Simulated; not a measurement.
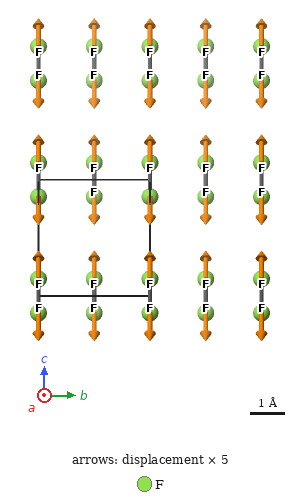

This is a relaxation of solid F (a generated structure, set up in C2/m) (coarse preliminary run). The starting structure is drawn; orange arrows show the displacements (the part carried along by the change of the cell is left out), magnified 5 times.

Style: ball-and-stick. Shown: the conventional cell (2 times the calculation's cell), repeated 1 × 2 × 2 with one cell outlined, along the a axis. Lengths and directions refer to the drawn axes.

Case: O → F on all its sites, cell and atoms relaxed.

All numbers below come from DFT PBE+D3(BJ), scalar-relativistic, plane waves, PAW.

Input file:
```yaml
crystal:
  lattice:
    - [2.8044309678, -1.6606950108, 0.1355078944]
    - [2.8044309678, 1.6606950108, 0.1355078944]
    - [-1.8535639465, 0.0, 3.3758838542]
  atoms:
    - { symbol: F, position: [0.0865729866, 0.0865729866, 0.1464142897] }
    - { symbol: F, position: [0.9134270134, 0.9134270134, 0.8535857103] }
basis:
  ecutwfc: 420
kpoints:
  mp_grid: { grid: [8, 8, 6] }
hamiltonian:
  xc: pbe
  dispersion: d3bj
scf:
  occupations: { method: gaussian, width: 0.1 }
output:
  forces: true
  stress: true
  eigenvalues: true
relax:
  adjacent_minimum: "off"
  f_tol: 0.05
  max_steps: 60
  cell: { stress_tol: 0.5 }
```

Run as
```bash
dft run input.yaml --threads 1 --pin off --max-ram 2560MiB --backend cpu --events-out ev --progress --plain --runs-dir out
```

> What happened in the run?

Over 3 accepted moves (5 points after the start) the energy falls by 1429 meV per atom. Largest force component: 24 eV/Å at the start, 0.016 eV/Å at the end. Pressure: 48.54 GPa at the start and 0.18 GPa at the end. The line search rejected the trial step at point 3 of the run, counted from 0. The SCF was repeated once at an unchanged geometry on a basis and grid sized afresh for the cell, which shifted the energy by 2.2 meV per atom at most. The largest moves relative to the cell, 0.21 Å, are those of F1 and F2. F2 goes roughly along −c. The volume changes by +3.6 %, with a 5.615 → 5.624 Å (+0.2 %), b 3.321 → 3.315 Å (−0.2 %), c 3.851 → 3.941 Å (+2.3 %), β 116.0° → 114.4°. Some distances before and after: F1–F2 1.121 → 1.416 Å. The space group stays C2/m (No. 12). The run took 8.5 s on 1 thread of Intel(R) Xeon(R) 6975P-C (Granite Rapids), on a shared host, peak memory 0.35 GiB.
